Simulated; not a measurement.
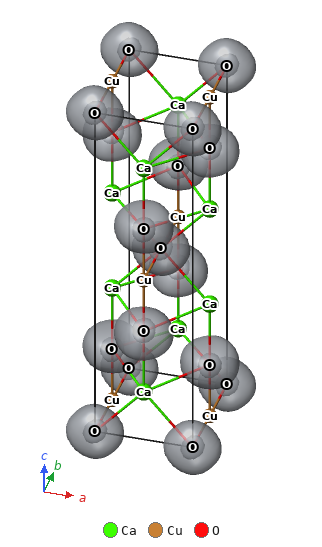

Figure 1: Ca$_{2}$CuO$_{3}$. Isosurface of the ELF at 0.7 (grey), seen at an oblique angle. Core shells and regions of very low density are left out. Sticks mark near contacts.

Space group Immm; changed on purpose from its base cell (volume × 0.97, shape and atoms relaxed); computed pressure about 4 GPa in this cell; computed without spin polarisation.

All numbers below come from DFT PBEsol, scalar-relativistic, plane waves, PAW.

Input file:

```
crystal:
  lattice:
    - [-1.600247273, 1.870085555, 5.9368086426]
    - [1.600247273, -1.870085555, 5.9368086426]
    - [1.600247273, 1.870085555, -5.9368086426]
  atoms:
    - { symbol: Ca, position: [0.8509819932, 0.3509819932, 0.5] }
    - { symbol: Ca, position: [0.1490180068, 0.6490180068, 0.5] }
    - { symbol: Cu, position: [0.5, 0.0, 0.5] }
    - { symbol: O, position: [0.6603678091, 0.1603678091, 0.5] }
    - { symbol: O, position: [0.3396321909, 0.8396321909, 0.5] }
    - { symbol: O, position: [0.0, 0.0, 0.0] }
basis:
  ecutwfc: 420
kpoints:
  mp_grid: { grid: [14, 14, 14] }
hamiltonian:
  xc: pbesol
scf:
  occupations: { method: gaussian, width: 0.1 }
output:
  forces: true
  stress: true
  eigenvalues: true
  write_density: true
  write_potential: true
  elf: true
  volumetric_format: npy
relax:
  adjacent_minimum: "off"
  f_tol: 0.01
  max_steps: 30
  cell: { stress_tol: 0.1, fix: [volume] }
```

Run with:

```sh
dft run input.yaml --threads 1 --pin off --max-ram 2560MiB --backend cpu --events-out ev --progress --plain --runs-dir out
```

Below, planes, directions and counts refer to the conventional cell (a = 3.18 Å, b = 3.75 Å, c = 11.92 Å, α = 90.00°, β = 90.00°, γ = 90.00°).

The fields are those of the run's last geometry, not of the input's.

Where are the electrons localised?

At this value the surface marks out six regions wrapped around O (the valence shell of each), counted in one cell of 12 atoms. Regions shared between cells count once. Along the contacts the grid gives the following. Cu–O (1.87 Å): the ELF peaks at about 0.75 in the valence shell of O, 0.6 Å from its nucleus, and is about 0.20 at the midpoint; no shared electron pair shows on this line. Ca–O (2.27 Å): the ELF peaks at about 0.80 in the valence shell of O, 0.6 Å from its nucleus, and drops to about 0.10 between the two atoms (no localised pair shows between them).
